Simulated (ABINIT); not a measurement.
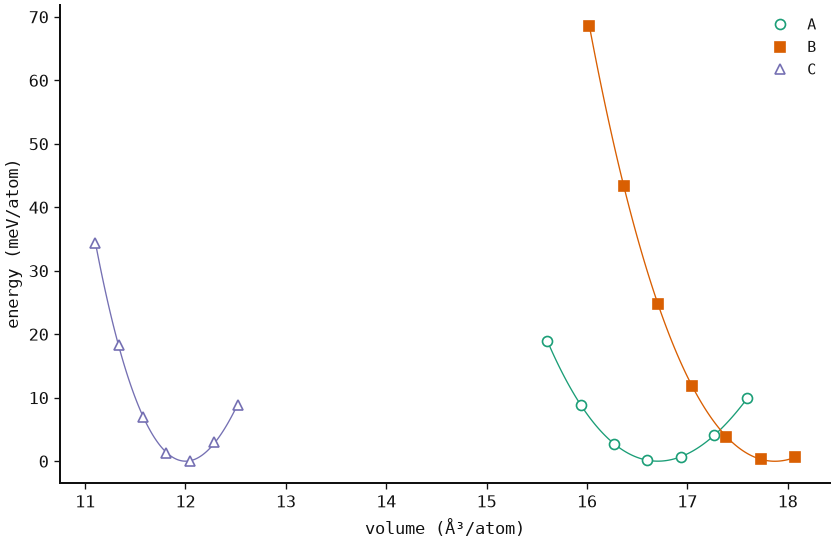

The figure shows the energy against volume, with one curve for each element, for Ag, Al and Cu (all in space group Fm-3m (No. 225)). The labels are replaced by letters.

Calculation (ABINIT 10.8.3): plane-wave DFT, no spin polarisation; energies at scaled volumes of the given cell, shape and fractions fixed, counted from the fit's minimum, third-order Birch-Murnaghan fit. Level: BP86.

- occupations: Fermi–Dirac
- smearing width: 0.05 eV
- potentials: JTH PAW PBE v2.0

Which letter stands for which compound?

A: Al; B: Ag; C: Cu.

Caveats: pressures at fixed basis lie under the slope of the energies; the cutoff is too low for a sound stress, which is left out (Cu).

Timing: 3 timed runs behind this (BP86 equation of state) took 36 to 77 s of wall time each, on one thread of various Arm Neoverse processors. Launch command: `abinit run.abi > log 2>&1`. The hosts were shared with other jobs.
